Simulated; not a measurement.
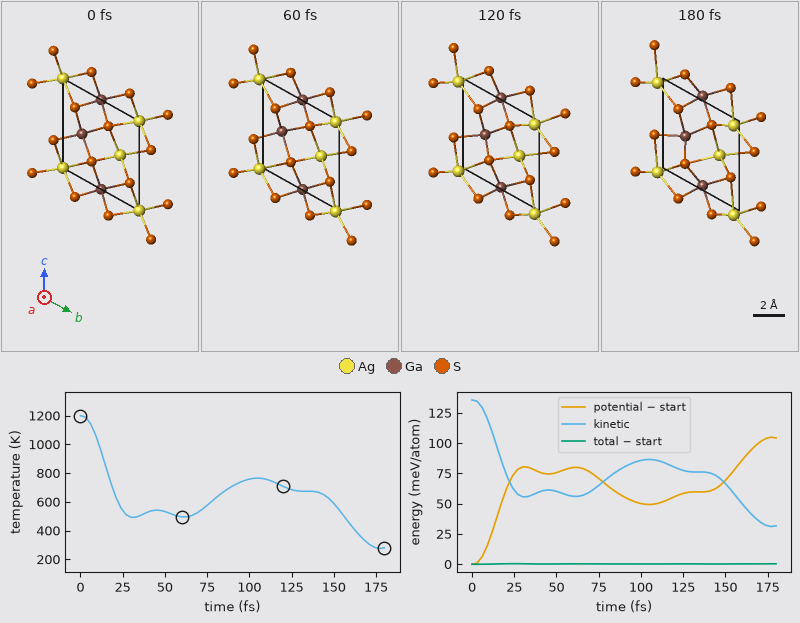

Molecular dynamics of an 8-atom cell of GaAgS$_{2}$ (set up in I-42d), 180 fs long. Frames and the history of the run. Style: ball-and-stick. Shown: the reduced simulation cell, along the a axis. Bonds to atoms that aren't drawn are left out. Lengths and directions refer to the drawn axes.

Method: DFT, PAW plane waves, PBE. Settings: plane-wave cutoff 420 eV; k-point mesh 3 × 3 × 3; Gaussian smearing 0.1 eV; constant energy (NVE); velocities drawn for 1200 K; time step 3 fs.

Input
```yaml
crystal:
  lattice:
    - [0.0, 5.704969, -2.8e-07]
    - [5.704969, 0.0, -2.8e-07]
    - [2.85248425, 2.85248425, -5.09602828]
  atoms:
    - { symbol: Ag, position: [0.0, 0.0, 0.0] }
    - { symbol: Ag, position: [0.75, 0.25, 0.5] }
    - { symbol: Ga, position: [0.5, 0.5, 0.0] }
    - { symbol: Ga, position: [0.25, 0.75, 0.5] }
    - { symbol: S, position: [0.375, 0.405, 0.75] }
    - { symbol: S, position: [0.595, 0.125, 0.25] }
    - { symbol: S, position: [0.875, 0.845, 0.75] }
    - { symbol: S, position: [0.155, 0.625, 0.25] }
kpoints:
  mp_grid: { grid: [3, 3, 3] }
magnetization:
  spin_polarized: false
scf:
  occupations: { method: gaussian, width: 0.1 }
hamiltonian:
  pseudopotentials: { kind: paw }
  xc: pbe
basis:
  ecutwfc: 420
md:
  timestep: 3.0
  n_steps: 60
  ensemble: nve
  temperature: 1200.0
  initial_velocities: maxwell_boltzmann
  seed: 545915
```

Launched with:
```bash
dft run input.yaml --threads 2 --pin off --max-ram 2560MiB --backend cpu --events-out ev --progress --plain --runs-dir out
```

**What do the frames and curves show?**

The mean temperature in the second half is 598 K (standard deviation 166 K). The potential energy still changes at the end, so equilibrium isn't shown. The potential energy in the second half lies on average 68.4 meV per atom above the first frame. In the second half of the run the atoms are, in the root-mean-square, this far from where they began (common drift taken out): Ag 0.48 Å, S 0.26 Å, Ga 0.25 Å. The run lasts only 180 fs, too short to tell vibration from diffusion.

Cost: the run behind this (8 atoms in its input) took 3.8 min (wall time) on 2 threads of Arm Neoverse V1. The host was shared, and the program was a development build.
